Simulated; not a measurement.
## Sc: nudged elastic band (part 2 of 2)

Sc (P6₃/mmc, 2 atoms in the cell); DFT, LDA, all-electron LAPW, scalar-relativistic, no spin polarisation; 8×8×4 k-mesh, Fermi–Dirac smearing of 0.05 eV. The structure derives from an entry of the Crystallography Open Database. It belongs to a series of runs on one base structure; here: atoms 2 slide by one cell vector b, LAPW in place of PAW files.

Geometry of the input (Å; fractional positions):
```
3.3090  0.0000  0.0000
-1.6545  2.8657  0.0000
0.0000  0.0000  5.2733
Sc 0.3333  0.6667  0.2500
Sc 0.6667  0.3333  0.7500
```

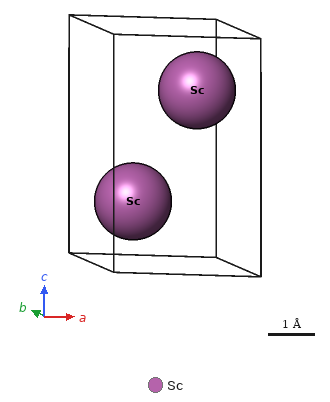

*The input geometry (spheres-only view of the cell of the calculation, seen slightly off an axis). An atom can appear more than once, as a periodic image.*

## Log, continued
```
NEB image 3, as the band closes
preconditioner: auto → none  [metal: Δε(μ)=0.006 eV  Ē_g=2.428 eV  σ=0.050 eV  W_gap=0.03  n_scr=8 (ndim 8)  ℏωp=12.9 eV  f_vac=0.000  D(μ)=4.94/eV (n_scr^D=66)]
SCF 37 converged in 4 iterations: F = -41497.360023 eV  dr2 = 6.88e-10
NEB point 1 about image 3
preconditioner: auto → none  [metal: Δε(μ)=0.017 eV  Ē_g=2.424 eV  σ=0.050 eV  W_gap=0.09  n_scr=8 (ndim 8)  ℏωp=12.9 eV  f_vac=0.000  D(μ)=4.77/eV (n_scr^D=54)]
SCF 38 converged in 7 iterations: F = -41497.365602 eV  dr2 = 8.49e-10
NEB point 2 about image 3
preconditioner: auto → none  [metal: Δε(μ)=0.021 eV  Ē_g=2.424 eV  σ=0.050 eV  W_gap=0.11  n_scr=8 (ndim 8)  ℏωp=12.9 eV  f_vac=0.000  D(μ)=4.75/eV (n_scr^D=54)]
SCF 39 converged in 7 iterations: F = -41497.366532 eV  dr2 = 9.19e-10
NEB point 3 about image 3
preconditioner: auto → none  [metal: Δε(μ)=0.025 eV  Ē_g=2.424 eV  σ=0.050 eV  W_gap=0.12  n_scr=8 (ndim 8)  ℏωp=12.9 eV  f_vac=0.000  D(μ)=4.88/eV (n_scr^D=66)]
SCF 40 converged in 8 iterations: F = -41497.355218 eV  dr2 = 9.85e-11
NEB point 4 about image 3
preconditioner: auto → none  [metal: Δε(μ)=0.007 eV  Ē_g=2.425 eV  σ=0.050 eV  W_gap=0.03  n_scr=8 (ndim 8)  ℏωp=12.9 eV  f_vac=0.000  D(μ)=4.97/eV (n_scr^D=66)]
SCF 41 converged in 8 iterations: F = -41497.352879 eV  dr2 = 1.92e-10
NEB point 5 about image 3
preconditioner: auto → none  [metal: Δε(μ)=0.041 eV  Ē_g=2.423 eV  σ=0.050 eV  W_gap=0.20  n_scr=8 (ndim 8)  ℏωp=12.9 eV  f_vac=0.000  D(μ)=4.70/eV (n_scr^D=54)]
SCF 42 converged in 8 iterations: F = -41497.354914 eV  dr2 = 1.33e-10
NEB point 6 about image 3
preconditioner: auto → none  [metal: Δε(μ)=0.041 eV  Ē_g=2.423 eV  σ=0.050 eV  W_gap=0.20  n_scr=8 (ndim 8)  ℏωp=12.9 eV  f_vac=0.000  D(μ)=4.72/eV (n_scr^D=54)]
SCF 43 converged in 8 iterations: F = -41497.355266 eV  dr2 = 1.31e-10
NEB point between images 0 and 1
preconditioner: auto → none  [metal: Δε(μ)=0.018 eV  Ē_g=2.413 eV  σ=0.050 eV  W_gap=0.09  n_scr=8 (ndim 8)  ℏωp=12.9 eV  f_vac=0.000  D(μ)=4.29/eV (n_scr^D=42)]
SCF 44 converged in 7 iterations: F = -41497.515723 eV  dr2 = 2.50e-8
NEB point between images 1 and 2
preconditioner: auto → none  [metal: Δε(μ)=0.017 eV  Ē_g=2.414 eV  σ=0.050 eV  W_gap=0.09  n_scr=8 (ndim 8)  ℏωp=12.9 eV  f_vac=0.000  D(μ)=4.26/eV (n_scr^D=42)]
SCF 45 converged in 7 iterations: F = -41497.524330 eV  dr2 = 7.07e-9
NEB point between images 2 and 3
preconditioner: auto → none  [metal: Δε(μ)=0.007 eV  Ē_g=2.404 eV  σ=0.050 eV  W_gap=0.04  n_scr=8 (ndim 8)  ℏωp=12.9 eV  f_vac=0.000  D(μ)=4.29/eV (n_scr^D=42)]
SCF 46 converged in 8 iterations: F = -41497.521387 eV  dr2 = 1.35e-8
NEB point between images 3 and 4
preconditioner: auto → none  [metal: Δε(μ)=0.019 eV  Ē_g=2.413 eV  σ=0.050 eV  W_gap=0.10  n_scr=8 (ndim 8)  ℏωp=12.9 eV  f_vac=0.000  D(μ)=4.29/eV (n_scr^D=42)]
SCF 47 converged in 8 iterations: F = -41497.516416 eV  dr2 = 2.58e-8
NEB point between images 0 and 1
preconditioner: auto → none  [metal: Δε(μ)=0.008 eV  Ē_g=2.426 eV  σ=0.050 eV  W_gap=0.04  n_scr=8 (ndim 8)  ℏωp=12.9 eV  f_vac=0.000  D(μ)=3.98/eV (n_scr^D=36)]
SCF 48 converged in 9 iterations: F = -41497.602175 eV  dr2 = 1.82e-9
NEB point between images 0 and 1
preconditioner: auto → none  [metal: Δε(μ)=0.038 eV  Ē_g=2.412 eV  σ=0.050 eV  W_gap=0.19  n_scr=8 (ndim 8)  ℏωp=12.9 eV  f_vac=0.000  D(μ)=4.69/eV (n_scr^D=54)]
SCF 49 converged in 8 iterations: F = -41497.410561 eV  dr2 = 3.47e-9
NEB point between images 1 and 2
preconditioner: auto → none  [metal: Δε(μ)=0.028 eV  Ē_g=2.411 eV  σ=0.050 eV  W_gap=0.14  n_scr=8 (ndim 8)  ℏωp=12.9 eV  f_vac=0.000  D(μ)=4.69/eV (n_scr^D=54)]
SCF 50 converged in 8 iterations: F = -41497.417900 eV  dr2 = 2.10e-9
NEB point between images 1 and 2
preconditioner: auto → none  [metal: Δε(μ)=0.018 eV  Ē_g=2.427 eV  σ=0.050 eV  W_gap=0.09  n_scr=8 (ndim 8)  ℏωp=12.9 eV  f_vac=0.000  D(μ)=3.96/eV (n_scr^D=36)]
SCF 51 converged in 8 iterations: F = -41497.607181 eV  dr2 = 2.44e-8
NEB point between images 2 and 3
preconditioner: auto → none  [metal: Δε(μ)=0.006 eV  Ē_g=2.418 eV  σ=0.050 eV  W_gap=0.03  n_scr=8 (ndim 8)  ℏωp=12.9 eV  f_vac=0.000  D(μ)=3.93/eV (n_scr^D=36)]
SCF 52 converged in 6 iterations: F = -41497.605354 eV  dr2 = 1.50e-8
NEB point between images 2 and 3
preconditioner: auto → none  [metal: Δε(μ)=0.032 eV  Ē_g=2.404 eV  σ=0.050 eV  W_gap=0.16  n_scr=8 (ndim 8)  ℏωp=12.9 eV  f_vac=0.000  D(μ)=4.71/eV (n_scr^D=54)]
SCF 53 converged in 8 iterations: F = -41497.415378 eV  dr2 = 4.00e-8
NEB point between images 3 and 4
SCF 54 converged in 6 iterations: F = -41497.412009 eV  dr2 = 2.43e-8
NEB point between images 3 and 4
iter 1 solved again at ethr=1.20e-4 eV; its pass at ethr=1.00e-1 eV (dr2=2.64e-2 eV) is discarded
SCF iter   1: F=—  HF=-41497.605114 eV  |F-HF|=—  |Δ(HF+E_count)|=         —  Δρ=7.01e-3  dr2=2.70e-2  ethr=1.20e-4  ⟨swp⟩=4.9  Hψ=14780  notcnv=0
SCF iter   2: F=—  HF=-41497.601908 eV  |F-HF|=—  |Δ(HF+E_count)|=   3.21e-3  Δρ=3.06e-3  dr2=4.45e-3  ethr=1.20e-4  ⟨swp⟩=2.0  Hψ=6436  notcnv=0
iter 3 solved again at ethr=4.94e-7 eV; its pass at ethr=2.02e-5 eV (dr2=1.09e-4 eV) is discarded
SCF iter   3: F=—  HF=-41497.602240 eV  |F-HF|=—  |Δ(HF+E_count)|=   3.32e-4  Δρ=4.76e-4  dr2=1.08e-4  ethr=4.94e-7  ⟨swp⟩=2.1  Hψ=10511  notcnv=0
SCF iter   4: F=—  HF=-41497.602213 eV  |F-HF|=—  |Δ(HF+E_count)|=   2.73e-5  Δρ=2.24e-4  dr2=1.07e-4  ethr=4.91e-7  ⟨swp⟩=3.0  Hψ=6846  notcnv=0  defer=3
SCF iter   5: F=—  HF=-41497.602276 eV  |F-HF|=—  |Δ(HF+E_count)|=   6.24e-5  Δρ=4.90e-4  dr2=6.78e-4  ethr=4.89e-7  ⟨swp⟩=3.0  Hψ=6835  notcnv=0  defer=1  recentre
SCF iter   6: F=—  HF=-41497.602203 eV  |F-HF|=—  |Δ(HF+E_count)|=   7.30e-5  Δρ=3.47e-5  dr2=6.79e-7  ethr=4.89e-7  ⟨swp⟩=2.5  Hψ=6541  notcnv=0
SCF iter   7: F=-41497.602203 eV  HF=-41497.602203 eV  |F-HF|=8.59e-9  |Δ(HF+E_count)|=   1.06e-7  Δρ=5.72e-6  dr2=1.94e-8  ethr=3.09e-9  ⟨swp⟩=3.0  Hψ=6795  notcnv=0
SCF 55 converged in 7 iterations: F = -41497.602203 eV  dr2 = 1.94e-8
NEB iter   6: max|band force component| = 4.235e-2 eV/Å  barrier→ = 0.2731 eV  barrier← = 0.2731 eV  CI = image 3  Δτ_max = 0.0000 Å  (145 SCF iters)
```

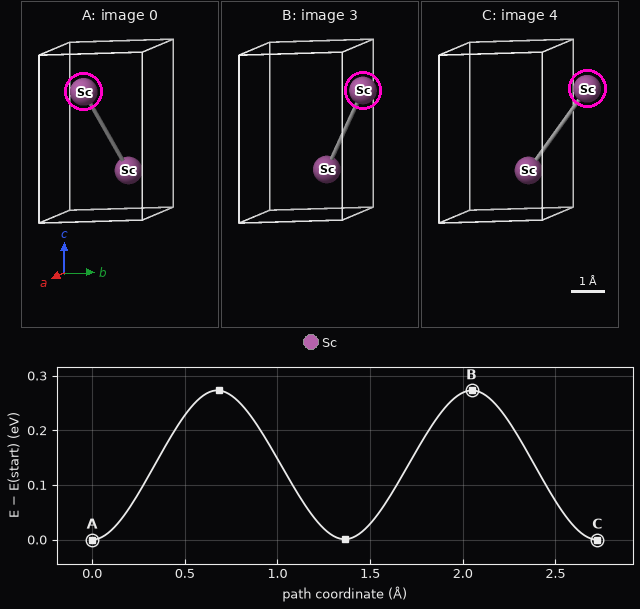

*Images of the last band (counted from 0; ball-and-stick, simulation cell, seen slightly off an axis), with the moving atom and its periodic copies ringed, above the energy along the path; the line is a cubic interpolation that uses the forces.*

The highest image is number 3, 0.273 eV above the start and 0.273 eV above the end (the climbing image); start and end have the same energy. The path is 2.73 Å long, and Sc2 moves most (3.31 Å). The band converged in 6 iterations.

```
SCF converged after 5 iterations
Free energy (F): -41497.360023 eV
Harris-Foulkes:  -41497.360023 eV  (|F-HF|=5.41e-9)
Internal energy: -41497.319814 eV  (E = F + TS)
E sigma→0 (E₀):  -41497.339919 eV
Entropy (-TS):   -0.040209 eV (-20.105 meV/atom)
Fermi energy:    9.213181 eV
--- Per-component energies (eV) ---
  E_band       = -335.766853
  E_kinetic    = 41829.888137
  E_xc         = -2030.699164
  E_electrostatic = -81296.508787  (all electrons and nuclei)
  E_smearing   = -0.040209  (= −TS)
  E_closure    = 0.000000  (closes the sum)
  E_atoms      = -41487.480998  (free atoms, spherical and without spin; not in F)
  Σ components = -41497.360023   (vs F -41497.360023, Δ=0.00e0)
  Basis errors (estimates in eV, not in F): energy 2.2e-4 per atom: plane waves 2.1e-4 (1.2e-4 summed), levels above the bands 1.3e-14, relativity 5.0e-9, radial functions 7.6e-6, core shells 8.7e-7; eigenvalues (radial functions only) 2.0e-8; not estimated: angular momenta, meshes, grids; target (lapw.basis_error) 1.0e-3; muffin-tin radii Sc 1.360 Å
--- Forces (eV/Å), atoms counted from 1 ---
  atom   1  Sc    -0.00610909     0.00182498     0.00000964
  atom   2  Sc     0.00610900    -0.00182511    -0.00000950
  max |Σ_I F_I| component: 1.44e-7 eV/Å
--- Band table (eV; the first three rows and the last of 132) ---
  k-point 0: bands = ["-39.8173", "-39.7399", "-18.9553", "-18.5974", "-18.5459", "-18.5086", "-18.4705", "-18.4676", "4.0895", "7.4751", "9.6639", "9.9515", "10.4871", "10.7571", "11.0873"]
  k-point 1: bands = ["-39.8061", "-39.7513", "-18.8865", "-18.5786", "-18.5438", "-18.5405", "-18.5140", "-18.4869", "4.4903", "6.8864", "9.5765", "10.0553", "10.6062", "11.0628", "11.0868"]
  k-point 2: bands = ["-39.7788", "-39.7788", "-18.7173", "-18.7173", "-18.5330", "-18.5329", "-18.5273", "-18.5272", "5.5733", "5.5733", "9.9437", "9.9437", "10.8498", "10.8498", "10.9102"]
  k-point 131: bands = ["-39.7440", "-39.7439", "-18.7968", "-18.7968", "-18.6768", "-18.6767", "-18.5969", "-18.5968", "8.2812", "8.2812", "8.3318", "8.3318", "10.7700", "10.7700", "11.3895"]
this run last wrote the band of iteration 6 to [file]; this run last wrote the band within `neb.f_tol` of iteration 5 to [file]
--- NEB band (5 images, 6 band iterations, 248 SCF iterations, 105 more in tests of the images' electronic states and relaxations of end points) ---
  forward barrier  = 0.273147 eV
  backward barrier = 0.273147 eV
  lagrangian_above_aufbau_ev (what the smearing adds, to first order; not taken off the barriers): saddle image -0.019677 eV, end points -0.013453 and -0.013453 eV
  climbing image's point = a first-order saddle point (lowest curvatures found: -3.66 and 1.56 eV/Å²)
  energies are F+E_penalty+E_count in eV, relative to image 0
  image     s (Å)  Δ vs image 0  max|band force component| (eV/Å)
      0    0.0000      0.000000                                 —
      1    0.6826      0.273072                          4.846e-3
      2    1.3651      0.000811                          4.235e-2
  *   3    2.0477      0.273147                          4.771e-3
      4    2.7253      0.000000                                 —
  saddle-point geometry (image 3):
  cell:  # Å, volume = 50.0042 Å³
    - [3.309, 0.0, 0.0]
    - [-1.6545, 2.8656780611, 0.0]
    - [0.0, 0.0, 5.2733]
  atoms:
    - { symbol: Sc, position: [0.25008240173544904, 0.6256350022688166, 0.24999998445852983] }
    - { symbol: Sc, position: [0.7499175982645512, 1.1243649977311836, 0.7500000155414703] }
```

## The last band as extended XYZ (Å, eV, eV/Å)
```
2
Lattice="3.3090 0.0000 0.0000 -1.6545 2.8657 0.0000 0.0000 0.0000 5.2733" Properties=species:S:1:pos:R:3:forces:R:3 image=0 energy=-41497.63317
Sc    0.0000    1.9105    1.3183    0.0000   0.0000   0.0000
Sc    1.6545    0.9552    3.9550    0.0000   0.0000   0.0000
2
Lattice="3.3090 0.0000 0.0000 -1.6545 2.8657 0.0000 0.0000 0.0000 5.2733" Properties=species:S:1:pos:R:3:forces:R:3 image=1 energy=-41497.36010
Sc   -0.2104    1.7860    1.3183    0.0046  -0.0197   0.0000
Sc    1.4513    1.7961    3.9550   -0.0046   0.0197   0.0000
2
Lattice="3.3090 0.0000 0.0000 -1.6545 2.8657 0.0000 0.0000 0.0000 5.2733" Properties=species:S:1:pos:R:3:forces:R:3 image=2 energy=-41497.63236
Sc   -0.4267    1.6617    1.3183    0.0390   0.0299   0.0000
Sc    1.2539    2.6368    3.9550   -0.0390  -0.0299   0.0000
2
Lattice="3.3090 0.0000 0.0000 -1.6545 2.8657 0.0000 0.0000 0.0000 5.2733" Properties=species:S:1:pos:R:3:forces:R:3 image=3 energy=-41497.36002
Sc   -0.2076    1.7929    1.3183   -0.0061   0.0018   0.0000
Sc    0.6212    3.2221    3.9550    0.0061  -0.0018   0.0000
2
Lattice="3.3090 0.0000 0.0000 -1.6545 2.8657 0.0000 0.0000 0.0000 5.2733" Properties=species:S:1:pos:R:3:forces:R:3 image=4 energy=-41497.63317
Sc    0.0000    1.9105    1.3183    0.0000   0.0000  -0.0001
Sc    0.0000    3.8209    3.9550    0.0000   0.0000   0.0001
```

## Summary

```json
{"quantity": "outcome", "value": "converged"}
{"quantity": "highest image above the start", "value": "0.273 eV"}
{"quantity": "highest image above the end", "value": "0.273 eV"}
{"quantity": "space group of the start (tolerance 0.01 Å)", "value": "P6₃/mmc (194)"}
{"quantity": "electrons in bands", "value": "22"}
{"quantity": "hardware", "value": "4 threads of Arm Neoverse V1, 24 GiB of memory available, shared host"}
{"quantity": "wall time", "value": "7.1 min (CPU time 25 min)"}
{"quantity": "peak memory", "value": "1 GiB"}
```
